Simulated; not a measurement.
Nudged elastic band, with input and output: Mg₈PO₈

- system: Mg₈PO₈ (defect cell, 17 atoms in the cell)
- method: DFT LDA, scalar-relativistic, plane waves, PAW, PAW set soft_1

The structure derives from an entry of the Crystallography Open Database. One setting was made poor on purpose. It belongs to a series of runs on one base structure; here: an input spoilt on purpose.

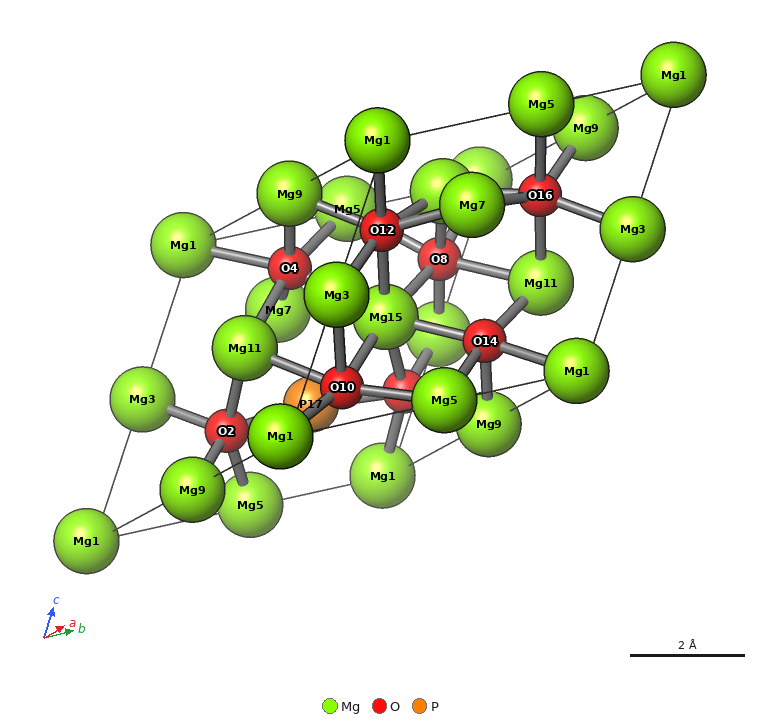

Fig. 1: The starting structure (ball-and-stick view of the cell of the calculation, seen at an oblique angle; atoms are numbered from 1 in the order of the input). An atom can appear more than once, as a periodic image.

## Outcome

- outcome: refused by the program
- hardware: 2 threads of Arm Neoverse V2, 24 GiB of memory available, shared host

The program refused the input: “invalid value for `neb.final_atoms`: lists 16 atoms but crystal.atoms has 17 — the final endpoint must contain the same atoms in the same order” A deliberately poor setting: bad input.

## Input file
```yaml
crystal:
  lattice:
    - [0.0, 3.89, 3.89]
    - [3.89, 0.0, 3.89]
    - [3.89, 3.89, 0.0]
  atoms:
    - { symbol: Mg, position: [0.00591977, -0.03257052, 0.00510759] }
    - { symbol: O, position: [0.2482665, 0.20561636, 0.23930104] }
    - { symbol: Mg, position: [-0.02646765, 0.02136035, 0.48316058] }
    - { symbol: O, position: [0.28177728, 0.22148993, 0.77426769] }
    - { symbol: Mg, position: [0.00599615, 0.52066106, 0.00501132] }
    - { symbol: O, position: [0.24800312, 0.80593197, 0.23960636] }
    - { symbol: Mg, position: [-0.04932861, 0.42108664, 0.7061631] }
    - { symbol: O, position: [0.23425486, 0.78419412, 0.69659878] }
    - { symbol: Mg, position: [0.5172613, -0.00517831, -0.00801328] }
    - { symbol: O, position: [0.76777897, 0.2716397, 0.18810737] }
    - { symbol: Mg, position: [0.49652506, 0.02869021, 0.46991005] }
    - { symbol: O, position: [0.73877338, 0.24513088, 0.73543206] }
    - { symbol: Mg, position: [0.50694787, 0.5564817, -0.12069976] }
    - { symbol: O, position: [0.71928624, 0.76338262, 0.25298056] }
    - { symbol: Mg, position: [0.49645855, 0.50397172, 0.46999595] }
    - { symbol: O, position: [0.73894648, 0.77976052, 0.73528479] }
    - { symbol: P, position: [0.19555173, 0.51225015, 0.27907288], spin: 0.07 }
magnetization:
  spin_polarized: true
basis:
  ecutwfc: 420.0
kpoints:
  mp_grid: { grid: [2, 2, 2] }
hamiltonian:
  xc: lda
  pseudopotentials: { kind: paw, paw: { folder: soft_1 } }
scf:
  occupations: { method: gaussian, width: 0.02 }
  lower_state_search: "off"
  max_iter: 92
neb:
  images: 3
  f_tol: 0.05
  max_iterations: 8
  order_check: false
  final_atoms:
    - { symbol: Mg, position: [0.04921629, 0.07755467, 0.07830709] }
    - { symbol: O, position: [0.2322676, 0.22716085, 0.22772097] }
    - { symbol: Mg, position: [-0.00623491, -0.02167275, 0.53193071] }
    - { symbol: O, position: [0.26104326, 0.25359664, 0.7197064] }
    - { symbol: Mg, position: [-0.00615177, 0.53122333, -0.02119626] }
    - { symbol: O, position: [0.26113053, 0.71898718, 0.25445019] }
    - { symbol: Mg, position: [0.02640517, 0.47770852, 0.47812829] }
    - { symbol: O, position: [0.28022343, 0.73541672, 0.73622885] }
    - { symbol: Mg, position: [0.49283799, -0.05769567, -0.05684276] }
    - { symbol: O, position: [0.71805845, 0.27712045, 0.27803839] }
    - { symbol: Mg, position: [0.50338827, -0.00542214, 0.47082461] }
    - { symbol: O, position: [0.75194478, 0.2932355, 0.69361699] }
    - { symbol: Mg, position: [0.5034599, 0.47000959, -0.00449252] }
    - { symbol: O, position: [0.75152764, 0.69265283, 0.29396916] }
    - { symbol: Mg, position: [0.48260264, 0.5036486, 0.50477195] }
    - { symbol: O, position: [0.7656895, 0.71465171, 0.71529002] }
```

Launch command:
```bash
dft run input.yaml --threads 2 --pin off --max-ram 5120MiB --backend cpu --events-out ev --progress --plain --runs-dir out
```

## Log
```
Error: invalid value for `neb.final_atoms`: lists 16 atoms but crystal.atoms has 17 — the final endpoint must contain the same atoms in the same order
```

The LDA path search behind this (17 atoms in its input) lasted 0.02 s of wall time on 2 threads of Arm Neoverse V2. The machine was shared with other jobs. The program was a development build.
